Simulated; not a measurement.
**Run report: Ti8HO16 (charge +1), nudged elastic band (part 3 of 3)**

The same run, continued: Ti8HO16 (defect cell, 25 atoms in the cell, total charge +1); DFT PBEsol, scalar-relativistic, plane waves, PAW, no spin polarisation; cutoff 420 eV, 3×3×3 k-mesh, Gaussian smearing of 0.02 eV. The structure derives from a Materials Project entry. It belongs to a series of runs on one base structure; here: climbing-image band for the jump of H by 0.79 A.

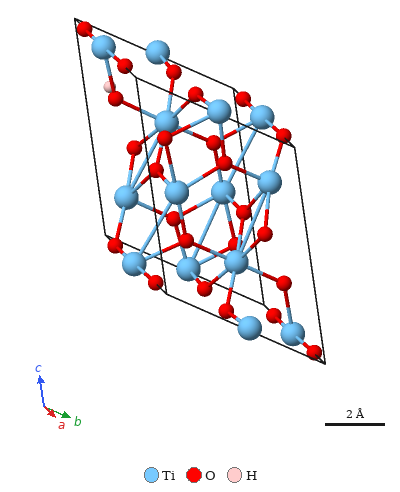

**Figure 1.** The structure as given in the input (ball-and-stick view of the cell of the calculation, seen slightly off an axis).

**The last band as extended XYZ, continued**
```
25
Lattice="-4.5912 4.5912 0.0000 4.5912 4.5912 0.0000 0.0000 -4.5912 -5.8780" Properties=species:S:1:pos:R:3:forces:R:3 image=1 energy=-28825.10838
Ti    2.3722    2.2009   -2.9454    0.0106   0.0408  -0.0549
Ti   -2.3315    2.4080   -5.9525    0.0435   0.0182  -0.0971
Ti   -2.3316    2.4081   -2.8646    0.0437   0.0181   0.0971
Ti   -2.2191   -2.3904   -5.8716    0.0106   0.0409   0.0548
Ti    0.0245    0.0238   -1.4698    0.0514   0.0421  -0.0008
Ti    0.0332    4.3747   -4.4085   -0.0310  -0.0362   0.0000
Ti    0.0245    4.6150   -1.4691    0.0514   0.0421   0.0006
Ti   -0.0882    0.1510   -4.4085   -0.0323  -0.0770   0.0000
O     3.2396    3.1419   -1.4792   -0.0191   0.0248  -0.0155
O    -1.3726    3.0908   -4.4085   -0.0356  -0.0154   0.0001
O    -1.3516    3.1419   -1.4598   -0.0192   0.0247   0.0155
O    -1.1926   -1.5488   -4.4085   -0.2635   0.1248   0.0000
O    -0.9970    5.4456    0.0057   -0.0197   0.0382  -0.0230
O    -0.9970    0.8544   -2.9447   -0.0197   0.0383   0.0231
O    -0.9744    0.7965   -0.0067    0.0098   0.0060   0.0116
O    -0.9744    5.3877   -2.9324    0.0097   0.0061  -0.0116
O     0.9538    3.7881   -0.0046   -0.0363  -0.0300  -0.0008
O     0.9538   -0.8031   -2.9344   -0.0364  -0.0299   0.0009
O    -3.6173    3.7489   -0.0006   -0.0359  -0.0063  -0.0164
O     0.9740    3.7489   -2.9384   -0.0359  -0.0063   0.0164
O     1.3395    1.4598   -1.4668   -0.0084  -0.0045  -0.0076
O    -3.5331    1.5978   -4.4085    0.0038  -0.0295   0.0000
O     1.3395    6.0511   -1.4722   -0.0083  -0.0044   0.0077
O     1.3435    1.4816   -4.4085   -0.0210  -0.0203   0.0000
H     0.2074   -2.4072   -4.4085    0.3877  -0.2053   0.0000
25
Lattice="-4.5912 4.5912 0.0000 4.5912 4.5912 0.0000 0.0000 -4.5912 -5.8780" Properties=species:S:1:pos:R:3:forces:R:3 image=2 energy=-28824.88842
Ti    2.3621    2.1901   -2.9055   -0.0044  -0.0056  -0.0060
Ti   -2.3621    2.4012   -5.9116    0.0044   0.0056   0.0060
Ti   -2.3621    2.4012   -2.9055    0.0044   0.0056  -0.0060
Ti   -2.2291   -2.4012   -5.9116   -0.0044  -0.0056   0.0060
Ti    0.0000    0.0000   -1.4695    0.0000   0.0000   0.0000
Ti    0.0621    4.4123   -4.4085   -0.0090   0.0055   0.0000
Ti    0.0000    4.5912   -1.4695    0.0000   0.0000   0.0000
Ti   -0.0621    0.1789   -4.4085    0.0090  -0.0055   0.0000
O     3.2484    3.1320   -1.4724   -0.0069  -0.0016   0.0015
O    -1.3597    3.0941   -4.4085   -0.0058  -0.0049   0.0000
O    -1.3428    3.1321   -1.4666   -0.0069  -0.0016  -0.0015
O    -1.0537   -1.6217   -4.4085   -0.0014  -0.0016   0.0000
O    -0.9939    5.4316    0.0074   -0.0055   0.0075  -0.0025
O    -0.9939    0.8403   -2.9464   -0.0055   0.0075   0.0025
O    -0.9741    0.7877   -0.0141   -0.0018   0.0041   0.0006
O    -0.9741    5.3789   -2.9250   -0.0019   0.0041  -0.0006
O     0.9741    3.8036   -0.0141    0.0019  -0.0041   0.0006
O     0.9741   -0.7877   -2.9250    0.0018  -0.0041  -0.0006
O    -3.5974    3.7509    0.0074    0.0055  -0.0075  -0.0025
O     0.9939    3.7509   -2.9464    0.0055  -0.0075   0.0025
O     1.3428    1.4592   -1.4666    0.0069   0.0016  -0.0015
O    -3.5376    1.6217   -4.4085    0.0014   0.0016   0.0000
O     1.3428    6.0504   -1.4724    0.0069   0.0016   0.0015
O     1.3597    1.4972   -4.4085    0.0058   0.0049   0.0000
H     0.0000   -2.2956   -4.4085    0.0000   0.0000   0.0000
25
Lattice="-4.5912 4.5912 0.0000 4.5912 4.5912 0.0000 0.0000 -4.5912 -5.8780" Properties=species:S:1:pos:R:3:forces:R:3 image=3 energy=-28825.10838
Ti    2.3315    2.1832   -2.8646   -0.0435  -0.0182   0.0971
Ti   -2.3722    2.3904   -5.8716   -0.0106  -0.0408   0.0549
Ti   -2.3722    2.3904   -2.9454   -0.0106  -0.0409  -0.0548
Ti   -2.2597   -2.4081   -5.9525   -0.0437  -0.0181  -0.0971
Ti   -0.0245   -0.0238   -1.4692   -0.0514  -0.0421   0.0008
Ti    0.0882    4.4403   -4.4085    0.0323   0.0770   0.0001
Ti   -0.0245    4.5675   -1.4699   -0.0514  -0.0421  -0.0006
Ti   -0.0332    0.2165   -4.4085    0.0310   0.0362   0.0000
O     3.2517    3.1314   -1.4722    0.0084   0.0046   0.0077
O    -1.3435    3.1096   -4.4085    0.0210   0.0203   0.0000
O    -1.3395    3.1314   -1.4668    0.0083   0.0044  -0.0077
O    -1.0581   -1.5978   -4.4085   -0.0037   0.0295   0.0000
O    -0.9740    5.4336   -0.0006    0.0359   0.0063  -0.0164
O    -0.9740    0.8423   -2.9384    0.0359   0.0063   0.0165
O    -0.9538    0.8031   -0.0046    0.0364   0.0298  -0.0009
O    -0.9538    5.3944   -2.9344    0.0363   0.0300   0.0009
O     0.9744    3.7948   -0.0067   -0.0097  -0.0061   0.0116
O     0.9744   -0.7965   -2.9324   -0.0098  -0.0060  -0.0116
O    -3.5943    3.7369    0.0057    0.0197  -0.0383  -0.0231
O     0.9970    3.7369   -2.9447    0.0196  -0.0382   0.0230
O     1.3516    1.4493   -1.4598    0.0191  -0.0248   0.0155
O    -3.3986    1.5488   -4.4085    0.2635  -0.1248   0.0000
O     1.3516    6.0406   -1.4792    0.0192  -0.0247  -0.0155
O     1.3726    1.5004   -4.4085    0.0356   0.0154  -0.0001
H    -0.2074   -2.1840   -4.4085   -0.3877   0.2053   0.0000
25
Lattice="-4.5912 4.5912 0.0000 4.5912 4.5912 0.0000 0.0000 -4.5912 -5.8780" Properties=species:S:1:pos:R:3:forces:R:3 image=4 energy=-28825.17905
Ti    2.2949    2.1906   -2.8442   -0.0029   0.0017   0.0061
Ti   -2.3601    2.3857   -5.8550    0.0014  -0.0020  -0.0054
Ti   -2.3595    2.3851   -2.9621   -0.0004   0.0003   0.0048
Ti   -2.2957   -2.4011   -5.9729   -0.0030   0.0012  -0.0050
Ti   -0.0428   -0.0334   -1.4675   -0.0023   0.0015  -0.0005
Ti    0.0990    4.4726   -4.4088    0.0041  -0.0034   0.0016
Ti   -0.0433    4.5585   -1.4719   -0.0027   0.0010  -0.0019
Ti   -0.0109    0.2187   -4.4087   -0.0017   0.0029   0.0022
O     3.2349    3.1522   -1.4695   -0.0014  -0.0001   0.0010
O    -1.3454    3.1437   -4.4086   -0.0007  -0.0002   0.0008
O    -1.3562    3.1519   -1.4694   -0.0003   0.0018  -0.0019
O    -1.1519   -1.5243   -4.4084   -0.0060   0.0024  -0.0010
O    -0.9251    5.4651   -0.0102   -0.0013   0.0023  -0.0016
O    -0.9248    0.8741   -2.9287   -0.0018   0.0012   0.0000
O    -0.9072    0.8452    0.0062    0.0010   0.0003  -0.0016
O    -0.9072    5.4367   -2.9450    0.0006  -0.0015   0.0015
O     0.9498    3.7567    0.0028    0.0027  -0.0028  -0.0017
O     0.9497   -0.8347   -2.9415    0.0061  -0.0042   0.0010
O    -3.6126    3.7001    0.0029   -0.0028  -0.0009   0.0005
O     0.9783    3.7000   -2.9419   -0.0022  -0.0002  -0.0008
O     1.3867    1.4110   -1.4447    0.0017   0.0020  -0.0013
O    -3.2835    1.4755   -4.4084    0.0038  -0.0024  -0.0007
O     1.3868    6.0020   -1.4943    0.0019   0.0025   0.0021
O     1.4087    1.4642   -4.4086   -0.0033  -0.0010   0.0010
H    -0.3607   -2.1326   -4.4084    0.0095  -0.0023   0.0008
```

This output came from the following input.

**Input file**
```yaml
crystal:
  lattice:
    - [-4.5912433367, 4.5912433367, 0.0]
    - [4.5912433367, 4.5912433367, 0.0]
    - [0.0, -4.5912433367, -5.8780269696]
  atoms:
    - { symbol: Ti, position: [0.2351344378, 0.7491725754, 0.5039220463] }
    - { symbol: Ti, position: [1.0194237596, 0.5195756262, 1.0161266274] }
    - { symbol: Ti, position: [0.7533951645, 0.2534209509, 0.4838514002] }
    - { symbol: Ti, position: [0.4813316868, -0.0047599478, 0.9960692405] }
    - { symbol: Ti, position: [0.1241452636, 0.1334751273, 0.25034318] }
    - { symbol: Ti, position: [0.8499761491, 0.8523458516, 0.749964191] }
    - { symbol: Ti, position: [0.6236379766, 0.6330739631, 0.2495861447] }
    - { symbol: Ti, position: [0.3986748438, 0.3771058666, 0.7499478268] }
    - { symbol: O, position: [0.1244648049, 0.8224233771, 0.2542176026] }
    - { symbol: O, position: [0.8689475509, 0.5621336447, 0.7499847437] }
    - { symbol: O, position: [0.6202853489, 0.318222842, 0.245783373] }
    - { symbol: O, position: [0.3567484142, 0.0719128268, 0.7500272039] }
    - { symbol: O, position: [0.7033648076, 0.4902755934, -0.0004874848] }
    - { symbol: O, position: [0.45388505, 0.2407198771, 0.5004982223] }
    - { symbol: O, position: [0.1941205253, -0.0127333465, -0.0004236568] }
    - { symbol: O, position: [0.944560102, 0.737679459, 0.5004699699] }
    - { symbol: O, position: [0.3086141421, 0.5062182247, -0.0010116335] }
    - { symbol: O, position: [0.0596827877, 0.2572792427, 0.5010525982] }
    - { symbol: O, position: [0.8049746679, 0.006401466, 0.0017506607] }
    - { symbol: O, position: [0.5532254375, 0.7547150584, 0.498271444] }
    - { symbol: O, position: [0.1340179053, 0.429428348, 0.2500060928] }
    - { symbol: O, position: [0.9155708908, 0.1664544722, 0.750020927] }
    - { symbol: O, position: [0.634063916, 0.9294505975, 0.250022438] }
    - { symbol: O, position: [0.3861237425, 0.6791600766, 0.7499939072] }
    - { symbol: H, position: [0.0679702234, 0.1465308899, 0.7500134104] }
total_charge: 1
basis:
  ecutwfc: 420
  xc_grid: 2
kpoints:
  mp_grid: { grid: [3, 3, 3], shift: [0.0, 0.0, 0.0] }
hamiltonian:
  xc: pbesol
scf:
  occupations: { method: gaussian, width: 0.02 }
output:
  forces: true
neb:
  images: 3
  f_tol: 0.05
  max_iterations: 70
  order_check: false
  final_atoms:
    - { symbol: Ti, position: [0.2305762404, 0.7304243738, 0.4838733726] }
    - { symbol: Ti, position: [1.0148655622, 0.5008274246, 0.9960779537] }
    - { symbol: Ti, position: [0.7686683132, 0.2547599478, 0.5039307595] }
    - { symbol: Ti, position: [0.4966048355, -0.0034209509, 1.0161485998] }
    - { symbol: Ti, position: [0.1258547364, 0.1165248727, 0.24965682] }
    - { symbol: Ti, position: [0.8513251562, 0.8728941334, 0.7500521732] }
    - { symbol: Ti, position: [0.6263620234, 0.6169260369, 0.2504138553] }
    - { symbol: Ti, position: [0.4000238509, 0.3976541484, 0.750035809] }
    - { symbol: O, position: [0.1159820947, 0.820571652, 0.2499939072] }
    - { symbol: O, position: [0.8638762575, 0.5708399234, 0.7500060928] }
    - { symbol: O, position: [0.615936084, 0.3205494025, 0.249977562] }
    - { symbol: O, position: [0.3344291092, 0.0835455278, 0.749979073] }
    - { symbol: O, position: [0.6967745625, 0.4952849416, 0.001728556] }
    - { symbol: O, position: [0.4450253321, 0.243598534, 0.4982493393] }
    - { symbol: O, position: [0.1903172123, -0.0072792427, -0.0010525982] }
    - { symbol: O, position: [0.9413858579, 0.7437817753, 0.5010116335] }
    - { symbol: O, position: [0.305439898, 0.512320541, -0.0004699699] }
    - { symbol: O, position: [0.0558794747, 0.2627333465, 0.5004236568] }
    - { symbol: O, position: [0.79611495, 0.0092801229, -0.0004982223] }
    - { symbol: O, position: [0.5466351924, 0.7597244066, 0.5004874848] }
    - { symbol: O, position: [0.1255351951, 0.4275766229, 0.2457823974] }
    - { symbol: O, position: [0.8932515858, 0.1780871732, 0.7499727961] }
    - { symbol: O, position: [0.6297146511, 0.931777158, 0.254216627] }
    - { symbol: O, position: [0.3810524491, 0.6878663553, 0.7500152563] }
    - { symbol: H, position: [0.1820297766, 0.1034691101, 0.7499865896] }
```

Command:
```bash
dft run input.yaml --threads 4 --pin off --max-ram 10240MiB --backend cpu --events-out ev --progress --plain --runs-dir out
```

**Results in brief**

| quantity | value |
| --- | --- |
| outcome | converged |
| highest image above the start | 0.291 eV |
| highest image above the end | 0.291 eV |
| electrons treated | 192 |
| hardware | 4 threads of Arm Neoverse V1, 24 GiB of memory available, shared host |
| wall time | 9.8 min (CPU time 30 min) |
| peak memory | 1.9 GiB |

**Notes**

The order of the saddle point was not checked.
